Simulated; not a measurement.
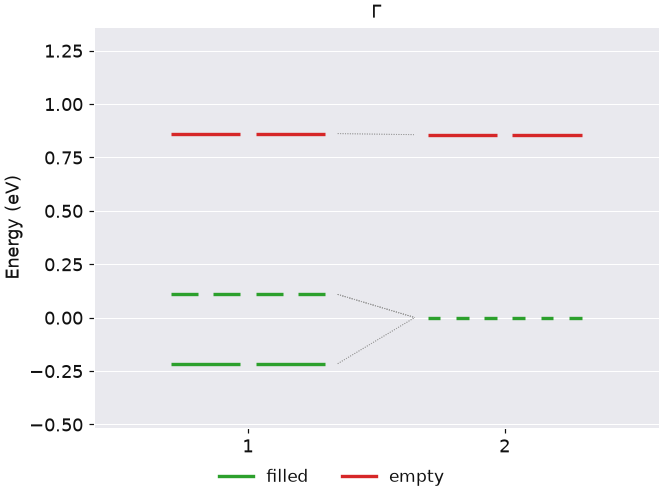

Levels at Γ, each bar one state with spin counted. Zero is the valence top without spin-orbit coupling, and the two sets are aligned on the mean of the six top valence states at Γ.

System: zincblende GaAs, space group F-43m, 2 atoms in the primitive cell, volume scaled by a factor 1.02; cubic a = 5.691 Å. Run without spin-orbit coupling: r2SCAN with D3(BJ) dispersion, built-in PAW, 8×8×8 k mesh, 500 eV cutoff, Fermi-Dirac smearing of 0.05 eV. Run with it: r2SCAN, built-in PAW, 8×8×8 k mesh, 500 eV cutoff, Fermi-Dirac smearing of 0.05 eV. Neither carries moments.

Q: Which column includes spin-orbit coupling?

A: Column 1: it splits levels that are degenerate in column 2.

Q: How does spin-orbit coupling split the valence top at Γ?

A: The threefold valence top at Γ (six states with spin) splits into a fourfold level on top and a twofold one 0.32 eV below it, the split-off level.

Q: What happens to the direct gaps?

A: The vertical gap goes from 0.86 to 0.75 eV at Γ. A third of the splitting is 0.11 eV, which accounts for the change at Γ: the fourfold level rises by about that much.

Q: And the smallest gap over all k points computed?

A: It narrows from 0.86 eV (valence top at Γ, conduction bottom at Γ) to 0.75 eV.

The PAW data sets were made with another functional. LDA, GGA and most meta-GGA functionals understate gaps.

Wall times with 2 atoms in the input: r2SCAN+D3(BJ) single point, 2.8 s on 2 threads of Arm Neoverse V1; r2SCAN single point with spin-orbit coupling, 13 s on 2 threads of Arm Neoverse V2. Launch command: `dft run input.yaml --threads 2 --pin off --max-ram 5120MiB --backend cpu --events-out ev --progress --plain --runs-dir out`. Each time covers all that its run computed. The hosts were shared with other jobs. The program was a development build.
